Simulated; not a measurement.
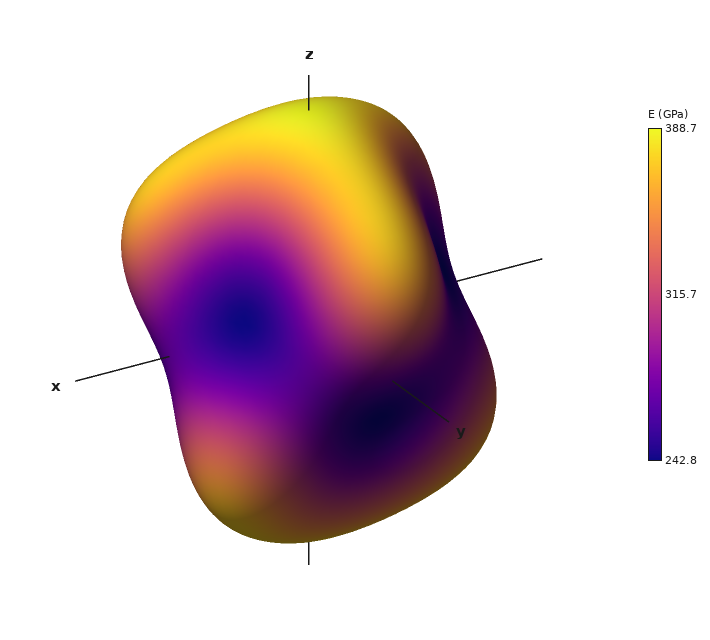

**Figure.** Young's modulus as a surface whose radius and colour give its value in each direction for Mo₂N, space group R-3m (No. 166).

Over all directions E runs from 243 to 389 GPa, a ratio of 1.60. E is 271 GPa along x, 271 GPa along y and 389 GPa along z, and 266 GPa along the body diagonal x + y + z. The Hill averages are K = 345 GPa and G = 115 GPa, Poisson's ratio 0.35; K/G = 3.00.

Calculation: elastic stress-strain coefficients at zero temperature from small strains of the given cell, Voigt order xx yy zz yz xz xy, Cartesian axes of the cell vectors; plane waves with PAW datasets, Γ-centred k mesh. Level: LDA, no spin polarisation.

- wave cutoff: 420 eV
- k mesh: 18×18×18
- occupations: Fermi–Dirac
- smearing width: 0.15 eV
- ions: relaxed
- strain amplitude: 0.005

The given structure:
```xyz
3
Lattice="1.4304 0.8259 4.8943 -1.4304 0.8259 4.8943 0.0000 -1.6517 4.8943" Properties=species:S:1:pos:R:3 pbc="T T T"
Mo    0.0000    0.0000    3.5712
Mo    0.0000    0.0000   11.1116
N     0.0000    0.0000    0.0000
```

Keep in mind: metal sensitive to the k mesh; no spin polarisation, a magnetic state may lie lower.

Input of the run:
```
crystal:
  lattice:
    - [1.4304202995, 0.825853545, 4.8942515191]
    - [-1.4304202995, 0.825853545, 4.8942515191]
    - [0.0, -1.65170709, 4.8942515191]
  atoms:
    - { symbol: Mo, position: [0.2432228622, 0.2432228622, 0.2432228622] }
    - { symbol: Mo, position: [0.7567771378, 0.7567771378, 0.7567771378] }
    - { symbol: "N", position: [0.0, 0.0, 0.0] }
basis:
  ecutwfc: 420
kpoints:
  mp_grid: { grid: [18, 18, 18] }
hamiltonian:
  xc: lda
scf:
  occupations: { method: fermi_dirac, width: 0.15 }
output:
  forces: true
  stress: true
  eigenvalues: true
elastic:
  mode: relaxed_ion
  amplitude: 0.005
  stencil: two_point
```

Launched with:
```bash
dft run input.yaml --threads 1 --pin off --max-ram 3072MiB --backend cpu --events-out ev --progress --plain --runs-dir out
```

Time and hardware: the LDA elastic-constant run behind this (3 atoms in its input) needed 24 min of wall time on one thread of Arm Neoverse V2, with a peak memory of 1.3 GiB. The host was shared with other jobs. The program was a development build.
